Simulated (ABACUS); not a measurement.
Run report: CaS, band-structure run

- system: CaS (2 atoms in the cell)
- method: Kohn-Sham DFT of a periodic cell, LDA, PseudoDojo NC SR 0.4.1 LDA stringent, no spin polarisation (ABACUS 3.10.1)

The structure derives from an entry of the Crystallography Open Database. It belongs to a series of runs on one base structure; here: bands on the converged density.

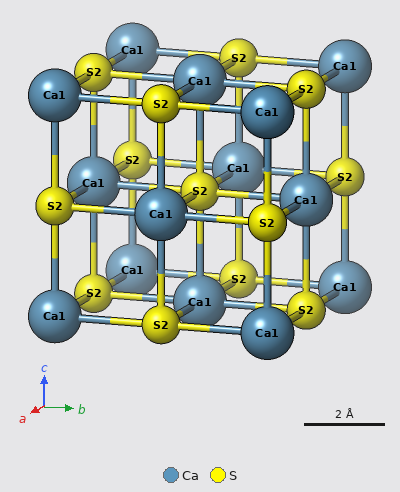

*The input geometry (ball-and-stick view of the cell 4 times as large as that of the calculation, set on its symmetry axes, seen slightly off an axis; atoms are numbered from 1 in the order of the input). An atom can appear more than once, as a periodic image.*

Input file
```
INPUT_PARAMETERS
suffix              CaS
calculation         nscf
basis_type          pw
pseudo_dir          ./
symmetry            -1
dft_functional      pz
ecutwfc             73.0
pseudo_rcut         7
nspin               1
nbands              18
ks_solver           dav
smearing_method     fd
smearing_sigma      0.00367493
scf_thr             1e-08
scf_nmax            100
mixing_type         broyden
mixing_beta         0.7
init_chg            file
pw_diag_thr         1e-07
out_band            1
kpar                4
```

File STRU
```
ATOMIC_SPECIES
Ca 40.0780 Ca.upf
S 32.0600 S.upf

LATTICE_CONSTANT
1.8897261246

LATTICE_VECTORS
0.0000000000 2.8430000000 2.8430000000
2.8430000000 0.0000000000 2.8430000000
2.8430000000 2.8430000000 0.0000000000

ATOMIC_POSITIONS
Cartesian

Ca
0.0
1
0.0000000000 0.0000000000 0.0000000000 1 1 1

S
0.0
1
2.8430000000 2.8430000000 2.8430000000 1 1 1
```

File KPT
```
K_POINTS
12
Line
0.00000000 0.00000000 0.00000000 10 // G
0.50000000 0.00000000 0.50000000 10 // X
0.50000000 0.25000000 0.75000000 10 // W
0.37500000 0.37500000 0.75000000 10 // K
0.00000000 0.00000000 0.00000000 10 // G
0.50000000 0.50000000 0.50000000 10 // L
0.62500000 0.25000000 0.62500000 10 // U
0.50000000 0.25000000 0.75000000 10 // W
0.50000000 0.50000000 0.50000000 10 // L
0.37500000 0.37500000 0.75000000 1 // K
0.62500000 0.25000000 0.62500000 10 // U
0.50000000 0.00000000 0.50000000 1 // X
```

Machine: 4 threads of AMD EPYC (Zen 5), 32 GiB of memory available, shared host.

Command:
```bash
OMP_NUM_THREADS=1 mpirun -np 4 abacus > log
```

The program's output
```
ABACUS v3.10.1

               Atomic-orbital Based Ab-initio Computation at UStc

 ------------------------------------------------------------------------------------

 READING GENERAL INFORMATION
                           global_out_dir = OUT.CaS/
                           global_in_card = INPUT
                               pseudo_dir = ./
                              orbital_dir =
                                    DSIZE = 4
                                    GSIZE = 1

 READING UNITCELL INFORMATION
                                    ntype = 2
                  lattice constant (Bohr) = 1.88973
              lattice constant (Angstrom) = 1

 READING ATOM TYPE 1
                               atom label = Ca
                      L=0, number of zeta = 1
                      L=1, number of zeta = 1
                      L=2, number of zeta = 1
             number of atom for this type = 1

 READING ATOM TYPE 2
                               atom label = S
                      L=0, number of zeta = 1
                      L=1, number of zeta = 1
                      L=2, number of zeta = 1
             number of atom for this type = 1

                        TOTAL ATOM NUMBER = 2
CARTESIAN COORDINATES ( UNIT =       1.889726124600 Bohr ).
    atom                   x                   y                   z     mag                  vx                  vy                  vz
tauc_Ca1            0.0000000000        0.0000000000        0.0000000000  0.0000        0.0000000000        0.0000000000        0.0000000000
tauc_S1            2.8430000000        2.8430000000        2.8430000000  0.0000        0.0000000000        0.0000000000        0.0000000000

                          Volume (Bohr^3) = 310.14
                             Volume (A^3) = 45.9579

 Lattice vectors: (Cartesian coordinate: in unit of a_0)
                   +0              +2.843              +2.843
               +2.843                  +0              +2.843
               +2.843              +2.843                  +0
 Reciprocal vectors: (Cartesian coordinate: in unit of 2 pi/a_0)
            -0.175871           +0.175871           +0.175871
            +0.175871           -0.175871           +0.175871
            +0.175871           +0.175871           -0.175871
 The esolver type has been set to : ksdft_pw

                PAO radial cut off (Bohr) = 7

 Read in pseudopotential file is Ca.upf
                     pseudopotential type = NC
          exchange-correlation functional = SLAPWNOGXNOGC
                 nonlocal core correction = 1
                        valence electrons = 10
                                     lmax = 2
                           number of zeta = 3
                     number of projectors = 6
                           L of projector = 0
                           L of projector = 0
                           L of projector = 1
                           L of projector = 1
                           L of projector = 2
                           L of projector = 2
 XC functional updated to : pz
          exchange-correlation functional = PZ
                PAO radial cut off (Bohr) = 7

 Read in pseudopotential file is S.upf
                     pseudopotential type = NC
          exchange-correlation functional = SLAPWNOGXNOGC
                 nonlocal core correction = 1
                        valence electrons = 6
                                     lmax = 2
                           number of zeta = 2
                     number of projectors = 6
                           L of projector = 0
                           L of projector = 0
                           L of projector = 1
                           L of projector = 1
                           L of projector = 2
                           L of projector = 2
 XC functional updated to : pz
          exchange-correlation functional = PZ
     initial pseudo atomic orbital number = 9

 SETUP THE ELECTRONS NUMBER
            electron number of element Ca = 10
      total electron number of element Ca = 10
             electron number of element S = 6
       total electron number of element S = 6
            AUTOSET number of electrons:  = 16
                           occupied bands = 8
                                   NBANDS = 18
                                   NLOCAL = 18

%%%%%%%%%%%%%%%%%%%%%%%%%%%%%%%%%%%%%%%%%%%%%%%%%%%%%%%%%%%%%%%%%%%%%%%%%%%%%%%%%%%%%%%%%%%%%%%%%%%%%%%%%%
 Warning: the number of valence electrons in pseudopotential > 2 for Ca: [Ar] 4s2
 Pseudopotentials with additional electrons can yield (more) accurate outcomes, but may be less efficient.
 If you're confident that your chosen pseudopotential is appropriate, you can safely ignore this warning.
%%%%%%%%%%%%%%%%%%%%%%%%%%%%%%%%%%%%%%%%%%%%%%%%%%%%%%%%%%%%%%%%%%%%%%%%%%%%%%%%%%%%%%%%%%%%%%%%%%%%%%%%%%

 SETUP THE PLANE WAVE BASIS
 energy cutoff for charge/potential (unit:Ry) = 292
            fft grid for charge/potential = [ 45, 45, 45 ]
                        fft grid division = [ 1, 1, 1 ]
        big fft grid for charge/potential = [ 45, 45, 45 ]
                                     nbxx = 91125
                                     nrxx = 91125

 SETUP PLANE WAVES FOR CHARGE/POTENTIAL
                    number of plane waves = 26229
                         number of sticks = 1159

 PARALLEL PW FOR CHARGE/POTENTIAL
     PROC   COLUMNS(POT)             PW
        1           1159          26229
 --------------- sum -------------------
        1           1159          26229
                            number of |g| = 288
                                  max |g| = 26.3527
                                  min |g| = 0

----------- Double Check Mixing Parameters Begin ------------
mixing_type: broyden
mixing_beta: 0.7
mixing_gg0: 1
mixing_gg0_min: 0.1
mixing_ndim: 8
----------- Double Check Mixing Parameters End ------------

 SETUP K-POINTS
                                    nspin = 1
                                   nkstot = 102
K-POINTS DIRECT COORDINATES
 KPOINTS    DIRECT_X    DIRECT_Y    DIRECT_Z  WEIGHT
       1  0.00000000  0.00000000  0.00000000  1.0000
       2  0.05000000  0.00000000  0.05000000  1.0000
       3  0.10000000  0.00000000  0.10000000  1.0000
       4  0.15000000  0.00000000  0.15000000  1.0000
       5  0.20000000  0.00000000  0.20000000  1.0000
       6  0.25000000  0.00000000  0.25000000  1.0000
       7  0.30000000  0.00000000  0.30000000  1.0000
       8  0.35000000  0.00000000  0.35000000  1.0000
       9  0.40000000  0.00000000  0.40000000  1.0000
      10  0.45000000  0.00000000  0.45000000  1.0000
      11  0.50000000  0.00000000  0.50000000  1.0000
      12  0.50000000  0.02500000  0.52500000  1.0000
      13  0.50000000  0.05000000  0.55000000  1.0000
      14  0.50000000  0.07500000  0.57500000  1.0000
      15  0.50000000  0.10000000  0.60000000  1.0000
      16  0.50000000  0.12500000  0.62500000  1.0000
      17  0.50000000  0.15000000  0.65000000  1.0000
      18  0.50000000  0.17500000  0.67500000  1.0000
      19  0.50000000  0.20000000  0.70000000  1.0000
      20  0.50000000  0.22500000  0.72500000  1.0000
      21  0.50000000  0.25000000  0.75000000  1.0000
      22  0.48750000  0.26250000  0.75000000  1.0000
      23  0.47500000  0.27500000  0.75000000  1.0000
      24  0.46250000  0.28750000  0.75000000  1.0000
      25  0.45000000  0.30000000  0.75000000  1.0000
      26  0.43750000  0.31250000  0.75000000  1.0000
      27  0.42500000  0.32500000  0.75000000  1.0000
      28  0.41250000  0.33750000  0.75000000  1.0000
      29  0.40000000  0.35000000  0.75000000  1.0000
      30  0.38750000  0.36250000  0.75000000  1.0000
[... 72 further k points ...]

           k-point number in this process = 26
       minimum distributed K point number = 25

[... K-POINTS CARTESIAN COORDINATES: 26 rows ...]

[... K-POINTS DIRECT COORDINATES: 26 rows ...]

 SETUP PLANE WAVES FOR WAVE FUNCTIONS
     energy cutoff for wavefunc (unit:Ry) = 73
              fft grid for wave functions = [ 45, 45, 45 ]
                    number of plane waves = 4015
                         number of sticks = 337

 PARALLEL PW FOR WAVE FUNCTIONS
     PROC   COLUMNS(POT)             PW
        1            337           4015
 --------------- sum -------------------
        1            337           4015

 SETUP NONLOCAL PSEUDOPOTENTIALS IN PLANE WAVE BASIS
 Ca non-local projectors:
 projector 1 L=0
 projector 2 L=0
 projector 3 L=1
 projector 4 L=1
 projector 5 L=2
 projector 6 L=2
 S non-local projectors:
 projector 1 L=0
 projector 2 L=0
 projector 3 L=1
 projector 4 L=1
 projector 5 L=2
 projector 6 L=2
      TOTAL NUMBER OF NONLOCAL PROJECTORS = 36

 Init Non-Local PseudoPotential table :
 Init Non-Local-Pseudopotential done.

                                     npwx = 3294

 Make real space PAO into reciprocal space.
       max mesh points in Pseudopotential = 701
     dq(describe PAO in reciprocal space) = 0.01
                                    max q = 1030

 number of pseudo atomic orbitals for Ca is 3
WARNING: norm of atomic wavefunction # 3 of atomic type Ca is 0.979705, renormalized

 number of pseudo atomic orbitals for S is 2
WARNING: norm of atomic wavefunction # 1 of atomic type S is 0.999996, renormalized
WARNING: norm of atomic wavefunction # 2 of atomic type S is 0.999712, renormalized

 -------------------------------------------
 NONSELF-CONSISTENT
 -------------------------------------------
                                 init_chg = file
 try to read charge from file
 Read in the charge density: OUT.CaS//CaS-CHARGE-DENSITY.restart

 PW ALGORITHM --------------- ION=   1  ELEC=   1--------------------------------
 k(1/102) Iter steps (avg)=16 threshold=1e-07
 k(2/102) Iter steps (avg)=19 threshold=1e-07
 k(3/102) Iter steps (avg)=27 threshold=1e-07
 k(4/102) Iter steps (avg)=14 threshold=1e-07
 k(5/102) Iter steps (avg)=16 threshold=1e-07
 k(6/102) Iter steps (avg)=16 threshold=1e-07
 k(7/102) Iter steps (avg)=15 threshold=1e-07
 k(8/102) Iter steps (avg)=14 threshold=1e-07
 k(9/102) Iter steps (avg)=16 threshold=1e-07
 k(10/102) Iter steps (avg)=18 threshold=1e-07
 k(11/102) Iter steps (avg)=20 threshold=1e-07
 k(12/102) Iter steps (avg)=21 threshold=1e-07
 k(13/102) Iter steps (avg)=21 threshold=1e-07
 k(14/102) Iter steps (avg)=23 threshold=1e-07
 k(15/102) Iter steps (avg)=26 threshold=1e-07
 k(16/102) Iter steps (avg)=31 threshold=1e-07
 k(17/102) Iter steps (avg)=30 threshold=1e-07
 k(18/102) Iter steps (avg)=29 threshold=1e-07
 k(19/102) Iter steps (avg)=31 threshold=1e-07
 k(20/102) Iter steps (avg)=27 threshold=1e-07
 k(21/102) Iter steps (avg)=31 threshold=1e-07
 k(22/102) Iter steps (avg)=26 threshold=1e-07
 k(23/102) Iter steps (avg)=24 threshold=1e-07
 k(24/102) Iter steps (avg)=25 threshold=1e-07
 k(25/102) Iter steps (avg)=24 threshold=1e-07
 k(26/102) Iter steps (avg)=21 threshold=1e-07
[... levels at 26 k points of this process ...]

 Density error is 0.00000000000
                          Error Threshold = 1.00000000000e-07
----------------------------------------------------------
     Energy           Rydberg                 eV
----------------------------------------------------------
 E_KohnSham     -99.7754911859       -1357.5152008771
 E_KS(sigma->0) -99.7754911859       -1357.5152008770
 E_Harris       -99.7754911859       -1357.5152008771
 E_band         -9.9048423434        -134.7622936618
 E_one_elec     -27.3614121769       -372.2711109327
 E_Hartree      18.7544773044        255.1677543518
 E_xc           -20.9674953903       -285.2774100970
 E_Ewald        -70.2010609231       -955.1344341991
 E_entropy(-TS) -0.0000000000        -0.0000000001
 E_descf        0.0000000000         0.0000000000
 E_exx          0.0000000000         0.0000000000
 E_Fermi        0.5107327326         6.9488753188
----------------------------------------------------------

 charge density convergence is achieved
 final etot is -1357.5152009 eV
 EFERMI = 6.9488753188 eV

 STATE ENERGY(eV) AND OCCUPATIONS    NSPIN == 1
 1/26 kpoint (Cartesian) = 0.0000 0.0000 0.0000 (3287 pws)
       1       -32.9609      0.0196078
       2       -14.1786      0.0196078
       3       -14.1786      0.0196078
       4       -14.1786      0.0196078
       5       -5.46114      0.0196078
       6        5.85664      0.0196078
       7        5.85664      0.0196078
       8        5.85664      0.0196078
       9        9.75696    7.97404e-27
      10        9.82162    2.18826e-27
      11        9.82162    2.18826e-27
      12        9.82162    2.18826e-27
      13        10.4618    6.01820e-33
      14        10.4618    6.01819e-33
      15        16.4957    2.34431e-85
      16        18.8863        0.00000
      17        18.8863        0.00000
      18        18.8863        0.00000

 2/26 kpoint (Cartesian) = 0.0000 0.017587 0.0000 (3275 pws)
       1       -32.9605      0.0196078
       2       -14.1831      0.0196078
       3       -14.1799      0.0196078
       4       -14.1799      0.0196078
       5       -5.43674      0.0196078
       6        5.65503      0.0196078
       7        5.81729      0.0196078
       8        5.81729      0.0196078
       9        9.75618    8.09989e-27
      10        9.90011    4.55329e-28
      11        9.92167    2.95833e-28
      12        9.92167    2.95833e-28
      13        10.4804    4.14540e-33
      14        10.6441    1.56935e-34
      15        16.5715    5.14601e-86
      16        18.7181        0.00000
      17        18.7181        0.00000
      18        18.9681        0.00000

 3/26 kpoint (Cartesian) = 0.0000 0.035174 0.0000 (3255 pws)
       1       -32.9593      0.0196078
       2       -14.1956      0.0196078
       3       -14.1836      0.0196078
       4       -14.1836      0.0196078
       5       -5.36774      0.0196078
       6        5.18710      0.0196078
       7        5.71340      0.0196078
       8        5.71340      0.0196078
       9        9.57661    2.93915e-25
      10        10.1251    5.06143e-30
      11        10.2024    1.07795e-30
      12        10.2024    1.07795e-30
      13        10.5351    1.38880e-33
      14        11.2532    8.05308e-40
      15        16.7644    1.08697e-87
      16        18.3187        0.00000
      17        18.3187        0.00000
      18        19.2305        0.00000

 4/26 kpoint (Cartesian) = 0.0000 0.052761 0.0000 (3275 pws)
       1       -32.9574      0.0196078
       2       -14.2141      0.0196078
       3       -14.1894      0.0196078
       4       -14.1894      0.0196078
       5       -5.26607      0.0196078
       6        4.65792      0.0196078
       7        5.57583      0.0196078
       8        5.57583      0.0196078
       9        9.32233    4.75170e-23
      10        10.3362    7.42480e-32
      11        10.6160    2.75717e-34
      12        10.6160    2.75717e-34
      13        10.6221    2.43937e-34
      14        12.1604    1.06126e-47
      15        16.9960        0.00000
      16        17.8571        0.00000
      17        17.8571        0.00000
      18        18.0743        0.00000

 5/26 kpoint (Cartesian) = 0.0000 0.070348 0.0000 (3255 pws)
       1       -32.9551      0.0196078
       2       -14.2355      0.0196078
       3       -14.1967      0.0196078
       4       -14.1967      0.0196078
       5       -5.14918      0.0196078
       6        4.18661      0.0196078
       7        5.43358      0.0196078
       8        5.43358      0.0196078
       9        9.03607    1.45647e-20
      10        10.5723    6.59897e-34
      11        10.7350    2.55068e-35
      12        11.1013    1.67986e-38
      13        11.1013    1.67986e-38
      14        13.1676    1.89223e-56
      15        16.7797    8.00231e-88
      16        17.2012        0.00000
      17        17.4542        0.00000
      18        17.4542        0.00000

 6/26 kpoint (Cartesian) = 0.0000 0.087935 0.0000 (3263 pws)
       1       -32.9526      0.0196078
       2       -14.2571      0.0196078
       3       -14.2048      0.0196078
       4       -14.2048      0.0196078
       5       -5.03630      0.0196078
       6        3.82906      0.0196078
       7        5.30566      0.0196078
       8        5.30566      0.0196078
       9        8.75252    4.22844e-18
      10        10.8411    3.05613e-36
      11        10.8648    1.90115e-36
      12        11.5881    9.93064e-43
      13        11.5881    9.93064e-43
      14        14.1347    7.53145e-65
      15        15.5753    2.31520e-77
      16        17.2026        0.00000
      17        17.2026        0.00000
      18        17.3587        0.00000

[... levels at 20 further k points ...]

 --------------------------------------------
 !FINAL_ETOT_IS -1357.515200877100 eV
 --------------------------------------------

 Output bands in file: OUT.CaS/BANDS_1.dat
```

Standard output
```
ABACUS v3.10.1

               Atomic-orbital Based Ab-initio Computation at UStc

 dft_functional readin is: pz
 dft_functional in pseudopot file is: SLAPWNOGXNOGC
 Please make sure this is what you need
 dft_functional readin is: pz
 dft_functional in pseudopot file is: SLAPWNOGXNOGC
 Please make sure this is what you need

%%%%%%%%%%%%%%%%%%%%%%%%%%%%%%%%%%%%%%%%%%%%%%%%%%%%%%%%%%%%%%%%%%%%%%%%%%%%%%%%%%%%%%%%%%%%%%%%%%%%%%%%%
 Warning: the number of valence electrons in pseudopotential > 2 for Ca: [Ar] 4s2
 Pseudopotentials with additional electrons can yield (more) accurate outcomes, but may be less efficient.
 If you're confident that your chosen pseudopotential is appropriate, you can safely ignore this warning.
%%%%%%%%%%%%%%%%%%%%%%%%%%%%%%%%%%%%%%%%%%%%%%%%%%%%%%%%%%%%%%%%%%%%%%%%%%%%%%%%%%%%%%%%%%%%%%%%%%%%%%%%%

 UNIFORM GRID DIM        : 45 * 45 * 45
 UNIFORM GRID DIM(BIG)   : 45 * 45 * 45
 ---------------------------------------------------------
 ---------------------------------------------------------
 SPIN    KPOINTS         PROCESSORS  THREADS
 1       102             4           4
 ---------------------------------------------------------
 Use plane wave basis
 ---------------------------------------------------------
 ELEMENT NATOM       XC
 Ca      1
 S       1
 ---------------------------------------------------------
 Initial plane wave basis and FFT box
 ---------------------------------------------------------
 -------------------------------------------
 NONSELF-CONSISTENT :
 -------------------------------------------
 START CHARGE      : file
 ITER       ETOT/eV          EDIFF/eV         DRHO     TIME/s
 DA1     -1.35751520e+03   0.00000000e+00   0.0000e+00   4.81
```

Results in brief

```json
{"quantity": "outcome", "value": "converged"}
{"quantity": "space group (tolerance 0.01 Å)", "value": "Fm-3m (225)"}
{"quantity": "electrons treated", "value": "16"}
{"quantity": "gap on the band path", "value": "2.14 eV"}
{"quantity": "wall time", "value": "5.1 s (CPU time 20 s)"}
{"quantity": "peak memory", "value": "0.4 GiB"}
```
